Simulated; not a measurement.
## Geometry relaxation, with input and output: HfSiO4 (part 2 of 2)

The same run, continued: HfSiO4 (I4₁/amd, 12 atoms in the cell); DFT PBE, scalar-relativistic, plane waves, PAW, no spin polarisation; cutoff 420 eV, 6×6×6 k-mesh, Gaussian smearing of 0.02 eV. The structure derives from a Materials Project entry.

Geometry of the input (Å; fractional positions):
```
-3.3198  3.3198  3.0063
3.3198  -3.3198  3.0063
3.3198  3.3198  -3.0063
Hf 0.0000  0.0000  0.0000
Hf 0.7500  0.2500  0.5000
Si 0.2500  0.7500  0.5000
Si 0.5000  0.5000  0.0000
O  0.1348  0.3193  0.8155
O  0.0693  0.7538  0.6845
O  0.0693  0.3848  0.3155
O  0.5038  0.3193  0.1845
O  0.6807  0.4962  0.8155
O  0.6152  0.9307  0.6845
O  0.2462  0.9307  0.3155
O  0.6807  0.8652  0.1845
```

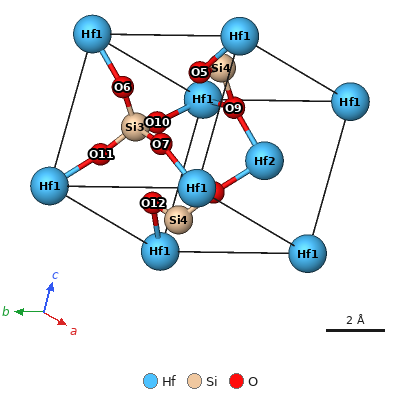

Figure 1. The geometry at step 3 of the log (ball-and-stick view of the cell of the calculation, seen at an oblique angle; atoms are numbered from 1 in the order of the input).

Output, continued:
```
SCF iter   1: F=—  HF=-37271.747655 eV  |F-HF|=—  |Δ(HF+E_count)|=         —  Δρ=5.64e-5  dr2=1.67e-7  ethr=3.53e-7  ⟨swp⟩=3.1  Hψ=13529  notcnv=0
eigensolver tolerance schedule: the retry pair's looser diagonalisation over-reported the residual by 2276.48 of it (diagonalisation noise at 0.35 of the residual, at the tolerance the schedule requests for it); recorded, not acted on — ethr = c·dr2/N_el stays at c = 1.0e-1
preconditioner: auto → Resta (q_TF=auto, 2.636 Å⁻¹)  ε∞=4.5  [insulator: Δε(μ)=5.327 eV  Ē_g=17.486 eV  σ=0.020 eV  W_gap=1.00  n_scr=42 (ndim 8)  ℏωp=32.9 eV  f_vac=0.054  D(μ)=0.00/eV (n_scr^D=0)  ε∞_Penn≈4.5]
SCF iter   2: F=—  HF=-37271.747719 eV  |F-HF|=—  |Δ(HF+E_count)|=   6.37e-5  Δρ=2.83e-5  dr2=4.58e-8  ethr=1.55e-10  ⟨swp⟩=2.0  Hψ=3588  notcnv=0
SCF iter   3: F=—  HF=-37271.747731 eV  |F-HF|=—  |Δ(HF+E_count)|=   1.27e-5  Δρ=9.84e-6  dr2=5.28e-9  ethr=4.24e-11  ⟨swp⟩=2.0  Hψ=2695  notcnv=0
SCF iter   4: F=—  HF=-37271.747733 eV  |F-HF|=—  |Δ(HF+E_count)|=   1.67e-6  Δρ=4.49e-7  dr2=2.03e-10  ethr=4.89e-12  ⟨swp⟩=2.0  Hψ=3360  notcnv=0
SCF iter   5: F=-37271.747733 eV  HF=-37271.747733 eV  |F-HF|=5.02e-10  |Δ(HF+E_count)|=  3.49e-10  Δρ=2.83e-7  dr2=8.05e-11  ethr=1.00e-12  ⟨swp⟩=6.4  Hψ=9887  notcnv=0
SCF 5 converged in 5 iterations: F = -37271.747733 eV  dr2 = 8.05e-11
relax step   5: F+E_penalty+E_count = -37271.74773307 eV  Δ(F+E_penalty+E_count) = -1.220e-3 eV  max|allowed force component| = 1.604e-3 eV/Å  Δτ_max = 0.0000 Å  P = -0.001 GPa  Ω = 132.794 Å³  stress off target by 3.88e-2 GPa  SCF on the basis re-selected at this cell (its energy is not comparable with the rows above)  (5 SCF iters)
basis re-selected at this cell: Δ(F+E_penalty+E_count) = -1.220e-3 eV, ΔP = +0.018 GPa vs the last step (what re-selecting the basis moved, of the pressure what is left beyond the Pulay correction that the steps carried, after the strain that the cell walked since its last selection, with what the two solves' SCF thresholds leave and, on support functions, any second-order correction that the steps lacked; it is no measure of the basis error at this ecutwfc). This SCF's stress stands 3.88e-2 GPa from its target on what of the cell is left free (relax.cell.stress_tol is 5.00e-2 GPa) and its largest allowed force component is 1.60e-3 eV/Å (relax.f_tol is 5.00e-3 eV/Å): within both
SCF converged after 5 iterations
Free energy (F): -37271.747733 eV
Harris-Foulkes:  -37271.747733 eV  (|F-HF|=5.02e-10)
Internal energy: -37271.747733 eV  (E = F + TS)
E sigma→0 (E₀):  -37271.747733 eV
Fermi energy:    12.291067 eV
--- Per-component energies (eV) ---
  E_band       = -257.671906
  E_kinetic    = 2341.734404
  E_local      = -16119.745752  (includes V_loc(G=0)·N_el)
  E_nonlocal   = -2054.265568
  E_hartree    = 7198.657628
  E_xc         = -1303.165998
  E_vxc        = -1382.677256  (∫ρ·V_xc dr)
  E_paw        = -16146.192211  (= ΣΔE_a)
  E_vpaw       = 2559.947294  (= ΣTr[D̂ρ^β])
  E_aug_tail   = 0.019995  (compensation charges beyond the density's cutoff)
  E_ewald      = -11188.790232
  E_smearing   = -0.000000  (= −TS)
  E_closure    = -0.000000  (closes the sum)
  Σ components = -37271.747733   (vs F -37271.747733, Δ=0.00e0)
--- Forces (eV/Å), atoms counted from 1 ---
  atom   1  Hf    -0.00000000     0.00000000    -0.00000000
  atom   2  Hf     0.00000000     0.00000000     0.00000000
  atom   3  Si    -0.00000000     0.00000000    -0.00000000
  atom   4  Si     0.00000000    -0.00000000     0.00000000
  atom   5  O     -0.00000000     0.00160393     0.00017756
  atom   6  O     -0.00160393    -0.00000000     0.00017756
  atom   7  O      0.00160393     0.00000000     0.00017756
  atom   8  O     -0.00000000    -0.00160393     0.00017756
  atom   9  O      0.00160393    -0.00000000    -0.00017756
  atom  10  O      0.00000000    -0.00160393    -0.00017756
  atom  11  O      0.00000000     0.00160393    -0.00017756
  atom  12  O     -0.00160393    -0.00000000    -0.00017756
  max |Σ_I F_I| component: 3.25e-18 eV/Å
--- Stress (GPa, compression-positive) ---
        0.017935       0.000000       0.000000
        0.000000       0.017935      -0.000000
        0.000000      -0.000000      -0.038751
  P = ⅓ Tr σ = -0.0010 GPa (-0.010 kbar)
--- Band table (eV; the first three rows and the last of 30) ---
  k-point 0: bands = ["-50.8908", "-50.8836", "-19.6672", "-19.6672", "-19.5993", "-19.5897", "-19.5074", "-19.5074", "-9.3979", "-8.4041", "-7.6262", "-7.5143", "-7.0497", "-7.0497", "-7.0178", "-7.0178", "-0.7909", "-0.7877", "-0.7839", "-0.7839", "-0.7722", "-0.7722", "-0.7668", "-0.7667", "-0.7666", "-0.7616", "-0.7560", "-0.7560", "-0.7544", "-0.7544", "2.0332", "3.6034", "3.9447", "4.4330", "4.4330", "5.1727", "5.4108", "5.6980", "6.4259", "6.5861", "6.5861", "6.7836", "7.2169", "7.2169", "8.0911", "8.0911", "8.8465", "8.8465", "8.8909", "8.9428", "9.0525", "9.0525", "9.1103", "9.6277", "15.2909", "15.5941", "15.6028", "15.7295", "15.7295", "16.6208", "16.6768", "16.8625", "16.8625", "17.5417", "18.6662", "19.2472"]
  k-point 1: bands = ["-50.8904", "-50.8841", "-19.6723", "-19.6573", "-19.6044", "-19.5829", "-19.5190", "-19.5041", "-9.3062", "-8.4211", "-7.5908", "-7.4928", "-7.1018", "-7.1005", "-7.0820", "-7.0548", "-0.7930", "-0.7866", "-0.7865", "-0.7812", "-0.7765", "-0.7708", "-0.7690", "-0.7673", "-0.7671", "-0.7651", "-0.7631", "-0.7557", "-0.7547", "-0.7516", "2.2523", "3.7736", "4.1094", "4.3727", "4.4443", "5.3684", "5.5773", "5.8638", "5.9458", "6.1890", "6.8139", "7.0326", "7.0407", "7.0991", "8.0771", "8.1660", "8.6679", "8.7392", "8.8139", "8.8345", "8.8923", "8.9474", "9.1141", "9.5162", "15.1975", "15.3770", "15.6386", "15.7174", "16.0747", "16.6550", "16.6695", "16.8643", "17.0397", "17.9717", "18.9242", "19.2590"]
  k-point 2: bands = ["-50.8890", "-50.8854", "-19.6733", "-19.6338", "-19.6296", "-19.5508", "-19.5499", "-19.5057", "-9.0595", "-8.5138", "-7.4976", "-7.4368", "-7.2549", "-7.2188", "-7.1613", "-7.1491", "-0.7939", "-0.7917", "-0.7838", "-0.7836", "-0.7799", "-0.7776", "-0.7754", "-0.7695", "-0.7679", "-0.7670", "-0.7656", "-0.7544", "-0.7527", "-0.7524", "2.8290", "4.0143", "4.3614", "4.5555", "4.5815", "5.4200", "5.5359", "5.6013", "5.9984", "6.1478", "6.6041", "6.8087", "7.1311", "7.3784", "7.6416", "8.1543", "8.3505", "8.4121", "8.5351", "8.7707", "8.8006", "8.8780", "9.0569", "9.2559", "15.0431", "15.0698", "15.7235", "15.7910", "16.3771", "16.4300", "16.9277", "17.3232", "17.4354", "18.5147", "19.0418", "19.1499"]
  k-point 29: bands = ["-50.8872", "-50.8872", "-19.6791", "-19.6791", "-19.5955", "-19.5955", "-19.4971", "-19.4971", "-8.8469", "-8.8469", "-7.6623", "-7.6623", "-7.1212", "-7.1212", "-6.9610", "-6.9610", "-0.7875", "-0.7875", "-0.7844", "-0.7844", "-0.7738", "-0.7738", "-0.7732", "-0.7732", "-0.7676", "-0.7676", "-0.7632", "-0.7632", "-0.7477", "-0.7477", "2.8143", "2.8143", "4.4913", "4.4913", "4.9329", "4.9329", "6.0037", "6.0037", "6.6541", "6.6541", "6.6969", "6.6969", "7.7195", "7.7195", "7.9162", "7.9162", "8.2042", "8.2042", "8.3435", "8.3435", "8.5828", "8.5828", "8.7500", "8.7500", "15.7423", "15.7423", "16.0570", "16.0570", "16.2231", "16.2231", "16.8773", "16.8773", "17.7112", "17.7112", "19.0974", "19.0974"]
--- Relaxed structure (4 steps of the walk, 4 accepted, 1 SCFs on fresh bases) ---
  F+E_penalty+E_count = -37271.74773307 eV   max|allowed force component| = 1.604e-3 eV/Å   (the final SCF, on the basis selected at the relaxed cell)
  cell:  # Å, volume = 132.7943 Å³
    - [-3.322452517891897, 3.322452517891897, 3.0074740519465353]
    - [3.322452517891897, -3.322452517891897, 3.0074740519465353]
    - [3.322452517891897, 3.322452517891897, -3.0074740519465353]
  atoms:
    - { symbol: Hf, position: [2.9635590834342542e-21, 9.767539643192636e-21, -6.803980559758183e-21] }
    - { symbol: Hf, position: [0.75, 0.2500000000000001, 0.5] }
    - { symbol: Si, position: [0.2500000000000001, 0.75, 0.5] }
    - { symbol: Si, position: [0.5000000000000001, 0.5000000000000001, -6.803980559758284e-21] }
    - { symbol: O, position: [0.13472984409867114, 0.3189389216026658, 0.8157909224960054] }
    - { symbol: O, position: [0.06893892160266582, 0.7531479991066603, 0.6842090775039945] }
    - { symbol: O, position: [0.06893892160266579, 0.3847298440986712, 0.31579092249600543] }
    - { symbol: O, position: [0.5031479991066604, 0.3189389216026659, 0.18420907750399457] }
    - { symbol: O, position: [0.6810610783973343, 0.4968520008933396, 0.8157909224960054] }
    - { symbol: O, position: [0.615270155901329, 0.9310610783973343, 0.6842090775039946] }
    - { symbol: O, position: [0.24685200089333995, 0.9310610783973343, 0.3157909224960055] }
    - { symbol: O, position: [0.6810610783973344, 0.8652701559013287, 0.18420907750399457] }
```

Trajectory as extended XYZ (Å, eV, eV/Å), 5 frames, from step=1 to step=5:
```
12
Lattice="-3.3198 3.3198 3.0063 3.3198 -3.3198 3.0063 3.3198 3.3198 -3.0063" Properties=species:S:1:pos:R:3:forces:R:3 step=1 energy=-37271.74710 pressure_GPa=0.38
Hf    0.0000    0.0000    0.0000    0.0000   0.0000   0.0000
Hf    0.0000    3.3198    1.5031    0.0000   0.0000   0.0000
Si    3.3198    0.0000    1.5031    0.0000   0.0000   0.0000
Si    0.0000    0.0000    3.0063    0.0000   0.0000   0.0000
O     3.3198    2.0947   -1.0864    0.0000   0.0167  -0.0217
O     4.5449    0.0000    0.4167   -0.0167   0.0000  -0.0217
O     2.0947    0.0000    0.4167    0.0167   0.0000  -0.0217
O     0.0000    1.2251    1.9199    0.0000  -0.0167  -0.0217
O     2.0947    3.3198    1.0864    0.0167   0.0000   0.0217
O     3.3198    1.2251    2.5895    0.0000  -0.0167   0.0217
O     3.3198   -1.2251    2.5895    0.0000   0.0167   0.0217
O     1.2251    0.0000    4.0927   -0.0167   0.0000   0.0217
12
Lattice="-3.3217 3.3217 3.0080 3.3217 -3.3217 3.0080 3.3217 3.3217 -3.0080" Properties=species:S:1:pos:R:3:forces:R:3 step=2 energy=-37271.74644 pressure_GPa=0.02
Hf    0.0000    0.0000    0.0000    0.0000   0.0000   0.0000
Hf    0.0000    3.3217    1.5040    0.0000   0.0000   0.0000
Si    3.3217    0.0000    1.5040    0.0000   0.0000   0.0000
Si    0.0000    0.0000    3.0080    0.0000   0.0000   0.0000
O     3.3217    2.0970   -1.0873    0.0000  -0.0035  -0.0296
O     4.5465    0.0000    0.4167    0.0035   0.0000  -0.0296
O     2.0970    0.0000    0.4167   -0.0035   0.0000  -0.0296
O     0.0000    1.2248    1.9207    0.0000   0.0035  -0.0296
O     2.0970    3.3217    1.0873   -0.0035   0.0000   0.0296
O     3.3217    1.2248    2.5913    0.0000   0.0035   0.0296
O     3.3217   -1.2248    2.5913    0.0000  -0.0035   0.0296
O     1.2248    0.0000    4.0953    0.0035   0.0000   0.0296
12
Lattice="-3.3224 3.3224 3.0077 3.3224 -3.3224 3.0077 3.3224 3.3224 -3.0077" Properties=species:S:1:pos:R:3:forces:R:3 step=3 energy=-37271.74643 pressure_GPa=-0.04
Hf    0.0000    0.0000    0.0000    0.0000   0.0000   0.0000
Hf    0.0000    3.3224    1.5038    0.0000   0.0000   0.0000
Si    3.3224    0.0000    1.5038    0.0000   0.0000   0.0000
Si    0.0000    0.0000    3.0077    0.0000   0.0000   0.0000
O     3.3224    2.0978   -1.0882    0.0000   0.0042  -0.0123
O     4.5470    0.0000    0.4157   -0.0042   0.0000  -0.0123
O     2.0978    0.0000    0.4157    0.0042   0.0000  -0.0123
O     0.0000    1.2246    1.9195    0.0000  -0.0042  -0.0123
O     2.0978    3.3224    1.0882    0.0042   0.0000   0.0123
O     3.3224    1.2246    2.5920    0.0000  -0.0042   0.0123
O     3.3224   -1.2246    2.5920    0.0000   0.0042   0.0123
O     1.2246    0.0000    4.0959   -0.0042   0.0000   0.0123
12
Lattice="-3.3225 3.3225 3.0075 3.3225 -3.3225 3.0075 3.3225 3.3225 -3.0075" Properties=species:S:1:pos:R:3:forces:R:3 step=4 energy=-37271.74651 pressure_GPa=-0.02
Hf    0.0000    0.0000    0.0000    0.0000   0.0000   0.0000
Hf    0.0000    3.3225    1.5037    0.0000   0.0000   0.0000
Si    3.3225    0.0000    1.5037    0.0000   0.0000   0.0000
Si    0.0000    0.0000    3.0075    0.0000   0.0000   0.0000
O     3.3225    2.0984   -1.0891    0.0000   0.0016   0.0002
O     4.5465    0.0000    0.4147   -0.0016   0.0000   0.0002
O     2.0984    0.0000    0.4147    0.0016   0.0000   0.0002
O     0.0000    1.2241    1.9184    0.0000  -0.0016   0.0002
O     2.0984    3.3225    1.0891    0.0016   0.0000  -0.0002
O     3.3225    1.2241    2.5928    0.0000  -0.0016  -0.0002
O     3.3225   -1.2241    2.5928    0.0000   0.0016  -0.0002
O     1.2241    0.0000    4.0965   -0.0016   0.0000  -0.0002
12
Lattice="-3.3225 3.3225 3.0075 3.3225 -3.3225 3.0075 3.3225 3.3225 -3.0075" Properties=species:S:1:pos:R:3:forces:R:3 step=5 energy=-37271.74773 pressure_GPa=-0.00
Hf    0.0000    0.0000    0.0000    0.0000   0.0000   0.0000
Hf    0.0000    3.3225    1.5037    0.0000   0.0000   0.0000
Si    3.3225    0.0000    1.5037    0.0000   0.0000   0.0000
Si    0.0000    0.0000    3.0075    0.0000   0.0000   0.0000
O     3.3225    2.0984   -1.0891    0.0000   0.0016   0.0002
O     4.5465    0.0000    0.4147   -0.0016   0.0000   0.0002
O     2.0984    0.0000    0.4147    0.0016   0.0000   0.0002
O     0.0000    1.2241    1.9184    0.0000  -0.0016   0.0002
O     2.0984    3.3225    1.0891    0.0016   0.0000  -0.0002
O     3.3225    1.2241    2.5928    0.0000  -0.0016  -0.0002
O     3.3225   -1.2241    2.5928    0.0000   0.0016  -0.0002
O     1.2241    0.0000    4.0965   -0.0016   0.0000  -0.0002
```

Results in brief:

| quantity | value |
| --- | --- |
| outcome | converged |
| space group (tolerance 0.01 Å) | I4₁/amd (141) |
| electrons treated | 108 |
| free energy | −37271.7477 eV |
| Fermi energy | 12.291 eV |
| gap on the k-point mesh | 5.33 eV |
| pressure | 0.00 GPa |
| final volume | 132.79 Å³ |
| largest force (length of the vector) at the end | 0.002 eV/Å |
| final cell | a = 5.579 Å, b = 5.579 Å, c = 5.579 Å, α = 106.90°, β = 106.90°, γ = 114.76° |
| hardware | 8 threads of Arm Neoverse V2, 24 GiB of memory available, shared host |
| wall time | 11 s (CPU time 77 s) |
| peak memory | 0.81 GiB |

Notes:

Spin–orbit coupling is left out, which matters for Hf.
